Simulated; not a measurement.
ZrS: several calculations on one system

**1. Vibrations**

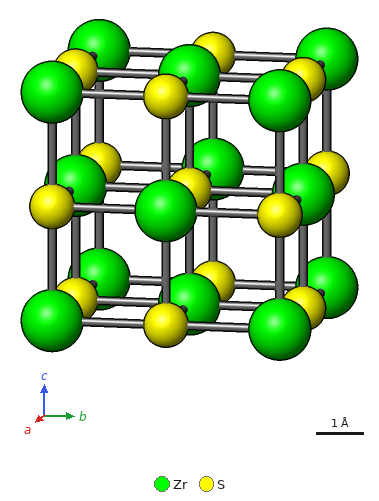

Normal modes of crystalline ZrS relaxed at 25 GPa, at the zone centre. A ball-and-stick model of the conventional cell (4 times the calculation's cell), seen slightly off an axis. Lengths and directions refer to the drawn axes.

These are results of DFT PBEsol, scalar-relativistic, plane waves, PAW, not measurements. Set-up: plane-wave cutoff 420 eV; k-point mesh 14 × 14 × 14; occupations fermi dirac; smearing width 0.15 eV; target pressure 25 GPa; no spin polarisation.

The frequencies depend somewhat on the k-mesh and the smearing.

Which optical modes does it have, at what frequencies, and is it stable there?

Answer. The calculation's cell holds 2 atoms, so there are 3 optical modes, in 1 level. The optical modes span T₁u. No level is unstable.

| level | symmetry | frequency (cm⁻¹) | activity |
| --- | --- | --- | --- |
| 1 | T₁u | 355 | infrared-active |

The crystal is a metal, so free carriers screen the infrared response.

The displacement patterns (one member of each degenerate set):

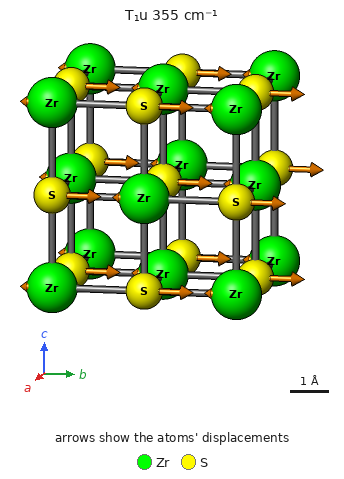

**2. Vibrations**

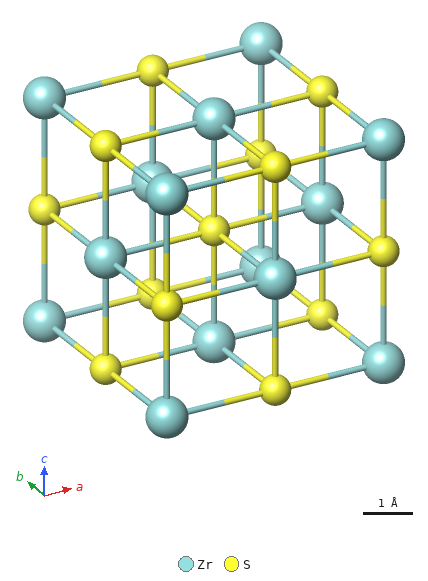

Phonons of crystalline ZrS relaxed at 8 GPa, space group Fm-3m (No. 225), at the zone centre. A ball-and-stick model of the conventional cell (4 times the calculation's cell), seen from a free direction. Lengths and directions refer to the drawn axes.

Theory: DFT PBEsol, scalar-relativistic, plane waves, PAW. (plane-wave cutoff 420 eV; k-point mesh 14 × 14 × 14; occupations fermi dirac; smearing width 0.15 eV; target pressure 8 GPa; no spin polarisation)

The frequencies depend somewhat on the k-mesh and the smearing.

**Which optical modes does it have, at what frequencies, and is it stable there?**

The calculation's cell holds 2 atoms, so there are 3 optical modes, in 1 level. The optical modes span T₁u. No level is unstable.

| level | symmetry | frequency (cm⁻¹) | activity |
| --- | --- | --- | --- |
| 1 | T₁u | 297 | infrared-active |

The crystal is a metal, so free carriers screen the infrared response.

The modes drawn as arrows (one member of each degenerate set):

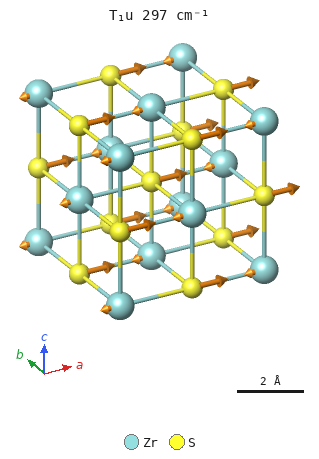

**3. One mode**

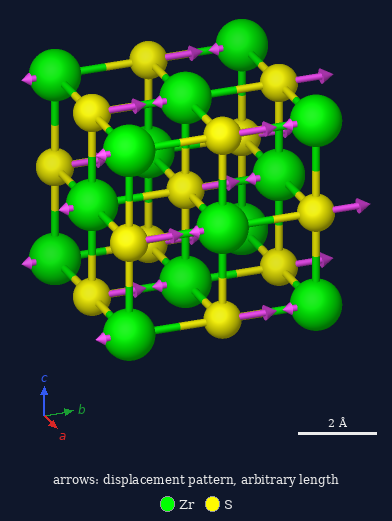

One vibrational mode of solid ZrS at the zone centre. Displacements are drawn as pink arrows; their common scale and sign are arbitrary. Style: ball-and-stick. Shown: the conventional cell (4 times the calculation's cell), from a free direction. Lengths and directions refer to the drawn axes.

These are results of DFT PBEsol, scalar-relativistic, plane waves, PAW, not measurements.

The input:
```yaml
crystal:
  lattice:
    - [0.0, 2.5845856158, 2.5845856158]
    - [2.5845856158, 0.0, 2.5845856158]
    - [2.5845856158, 2.5845856158, 0.0]
  atoms:
    - { symbol: Zr, position: [0.0, 0.0, 0.0] }
    - { symbol: S, position: [0.5, 0.5, 0.5] }
basis:
  ecutwfc: 420
kpoints:
  mp_grid: { grid: [14, 14, 14] }
hamiltonian:
  xc: pbesol
scf:
  occupations: { method: fermi_dirac, width: 0.15 }
output:
  eigenvalues: true
phonons:
  method: dfpt
  eigenvectors: true
```

Launched with:
```bash
dft run input.yaml --threads 1 --pin off --max-ram 3072MiB --backend cpu --events-out ev --progress --plain --runs-dir out
```

The frequencies depend somewhat on the k-mesh and the smearing.

Q: Give the symmetry, activity and frequency of this mode.

A: This is the T₁u mode (triply degenerate; one member of the set is drawn) at 261 cm⁻¹, the only optical level, infrared-active by symmetry. The S sublattice moves against the Zr sublattice, along b; it stretches the shortest S–Zr bonds (2.58 Å); the kinetic energy is shared as S 74 %, Zr 26 %. The crystal is a metal, so free carriers screen the infrared response.

**4. One mode**

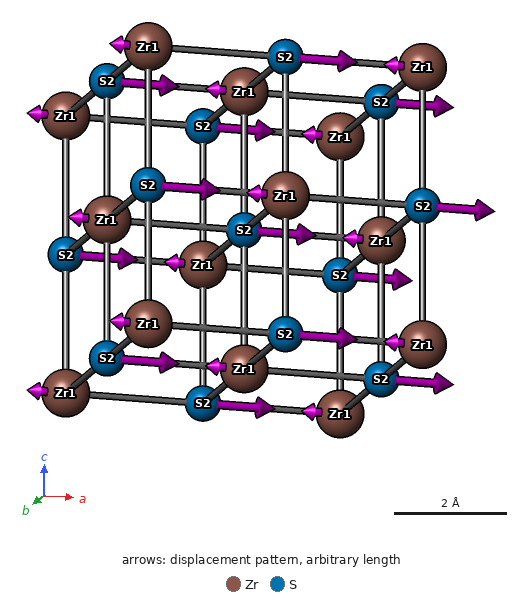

One vibrational mode of solid ZrS at 0.98 times its rest volume at the zone centre. The purple arrows give the relative displacements of the atoms. A ball-and-stick model of the conventional cell (4 times the calculation's cell), seen from a free direction. Lengths and directions refer to the drawn axes.

Theory: DFT PBEsol, scalar-relativistic, plane waves, PAW. Set-up: plane-wave cutoff 420 eV; k-point mesh 14 × 14 × 14; occupations fermi dirac; smearing width 0.15 eV; no spin polarisation.

The frequencies depend somewhat on the k-mesh and the smearing.

> Describe the mode and give its frequency.

This is the T₁u mode (triply degenerate; one member of the set is drawn) at 34.2 meV, the only optical level, infrared-active by symmetry. The S sublattice moves against the Zr sublattice, along a; it stretches the shortest S–Zr bonds (2.57 Å); the kinetic energy is shared as S 74 %, Zr 26 %. The crystal is a metal, so free carriers screen the infrared response.

**5. Softest mode**

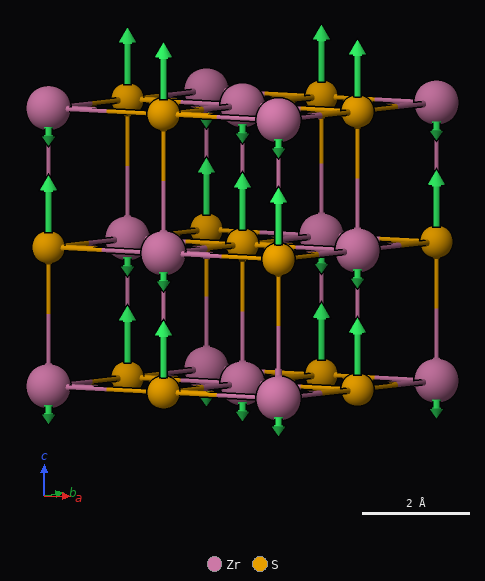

The lowest optical mode of crystalline ZrS, space group Fm-3m (No. 225), at the zone centre. Displacements are drawn as green arrows; their common scale and sign are arbitrary. The picture is a ball-and-stick view of the conventional cell (4 times the calculation's cell), seen from a free direction. Lengths and directions refer to the drawn axes.

Level of theory: DFT PBE, scalar-relativistic, plane waves, PAW. Settings: plane-wave cutoff 420 eV; k-point mesh 14 × 14 × 14; occupations fermi dirac; smearing width 0.15 eV; no spin polarisation.

The frequencies depend somewhat on the k-mesh and the smearing.

### Is the structure stable against all modes at this point?

Yes: this softest mode has a real frequency, and so have all others here. That speaks for this wave vector alone: the rest of the zone wasn't checked in this run. This is the T₁u mode (triply degenerate; one member of the set is drawn) at 7.14 THz, the only optical level, infrared-active by symmetry. The S sublattice moves against the Zr sublattice, along c; it stretches the shortest S–Zr bonds (2.62 Å); the kinetic energy is shared as S 74 %, Zr 26 %. The crystal is a metal, so free carriers screen the infrared response.

**6. Softest mode**

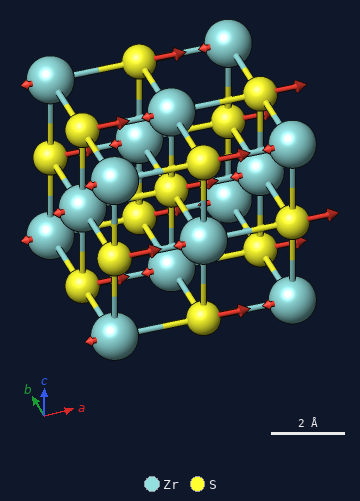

The lowest optical mode of solid ZrS at 1.02 times its rest volume, space group Fm-3m (No. 225), at the zone centre. The red arrows are the displacements of the atoms (eigenvector over the root of the mass), of arbitrary overall length and sign. A ball-and-stick model of the conventional cell (4 times the calculation's cell), seen from a free direction. Lengths and directions refer to the drawn axes.

Theory: DFT PBEsol, scalar-relativistic, plane waves, PAW.

Input file:
```yaml
crystal:
  lattice:
    - [0.0, 2.6017025757, 2.6017025757]
    - [2.6017025757, 0.0, 2.6017025757]
    - [2.6017025757, 2.6017025757, 0.0]
  atoms:
    - { symbol: Zr, position: [0.0, 0.0, 0.0] }
    - { symbol: S, position: [0.5, 0.5, 0.5] }
basis:
  ecutwfc: 420
kpoints:
  mp_grid: { grid: [14, 14, 14] }
hamiltonian:
  xc: pbesol
scf:
  occupations: { method: fermi_dirac, width: 0.15 }
output:
  eigenvalues: true
phonons:
  method: dfpt
  eigenvectors: true
```

Run as
```bash
dft run input.yaml --threads 1 --pin off --max-ram 3072MiB --backend cpu --events-out ev --progress --plain --runs-dir out
```

The frequencies depend somewhat on the k-mesh and the smearing.

Q: Is the structure stable against all modes at this point?

A: Yes: this softest mode has a real frequency, and so have all others here. That speaks for this wave vector alone: the rest of the zone wasn't checked in this run. This is the T₁u mode (triply degenerate; one member of the set is drawn) at 246 cm⁻¹, the only optical level, infrared-active by symmetry. The S sublattice moves against the Zr sublattice, along a; it stretches the shortest S–Zr bonds (2.60 Å); the kinetic energy is shared as S 74 %, Zr 26 %. The crystal is a metal, so free carriers screen the infrared response.

Wall time of the runs: PBE phonon run, 28 s; PBEsol phonon run (5 runs), 18 to 40 s each. They ran on one thread of various Arm Neoverse and Intel Xeon processors. Each time covers all that its run computed. The hosts were shared, so the times are rough. The program was a development build.
